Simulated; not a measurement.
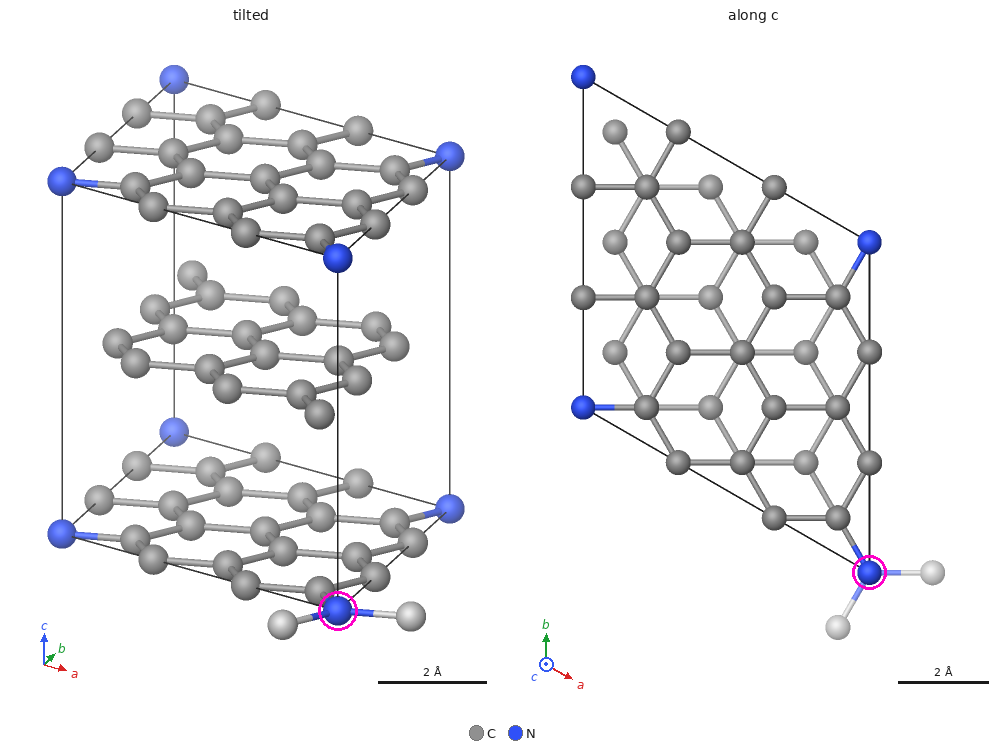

Shown here is a ball-and-stick view of the crystal, taken slightly off an axis and along the c axis. Lines trace the edges of the simulation cell. The neighbours of the ringed atom that lie outside the box are added in fainter colours.

The bonds drawn are C–C up to 1.76 Å, C–N up to 1.71 Å (cut-off distances).

The composition is C35N.

### Is the bonded network molecular, chain-like, layered or three-dimensional?

The contacts within bonding distance build C and C17N layers parallel to (001).

### What is the environment of the ringed atom?

It is the only nitrogen atom in the cell, bonded to three C in a trigonal planar arrangement at about 1.4 Å.

It goes back to a structure as deposited in the Crystallography Open Database, repeated into a supercell with a point defect put in. The atoms were relaxed in a fixed cell with DFT, PBE, plane-wave PAW, scalar-relativistic.

Time and hardware: the run behind this (36 atoms in its input) took 91 s of wall time on one thread of Arm Neoverse V2. The host was shared with other jobs. The program was a development build.
